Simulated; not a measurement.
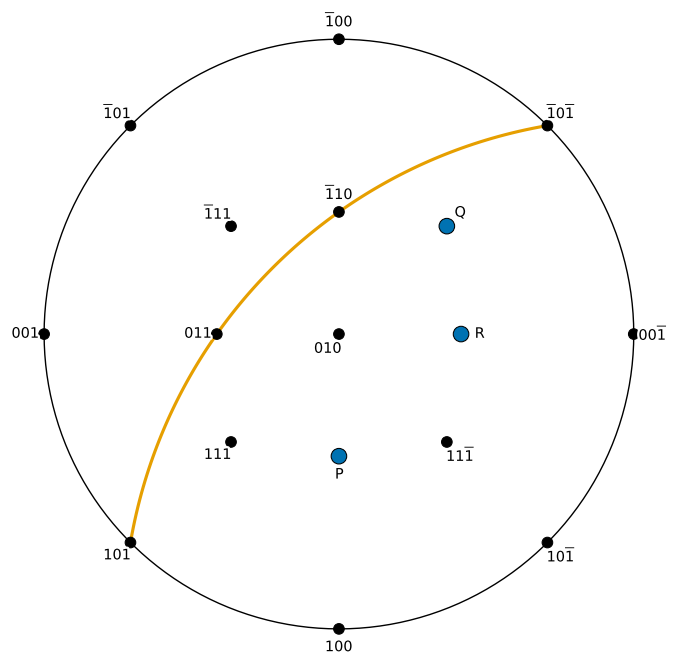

Crystal: SiF₄, coordinates from a relaxation in a fixed cell with DFT PBE+D3(BJ), scalar-relativistic, plane waves, PAW. Stereographic projection of plane normals (upper hemisphere) centred on (0 1 0). Symmetry computed with spglib at a tolerance of 0.002 Å; standard conventional cell.

a = 5.623 Å, b = 5.623 Å, c = 5.623 Å, α = 90.00°, β = 90.00°, γ = 90.00°.

Index the poles marked P, Q, R.

Answer. P is (1 1 0), 45.0° from the centre; Q is (−1 1 −1), 54.7° from the centre; R is (0 1 −1), 45.0° from the centre.

Which zone does the coloured great circle trace?

Answer. The zone [1 1 −1]: its poles satisfy h + k − l = 0.

What is the angle between the normals of (−1 1 0) and (1 1 1), and what are their d_hkl = 1/|g|?

Answer. 90.0°; d = 3.976 Å and 3.246 Å.

Cost: the PBE+D3(BJ) relaxation behind this (5 atoms in its input) took 12 s on one thread of Arm Neoverse V1. The host was shared, so the time is rough. The program was a development build.
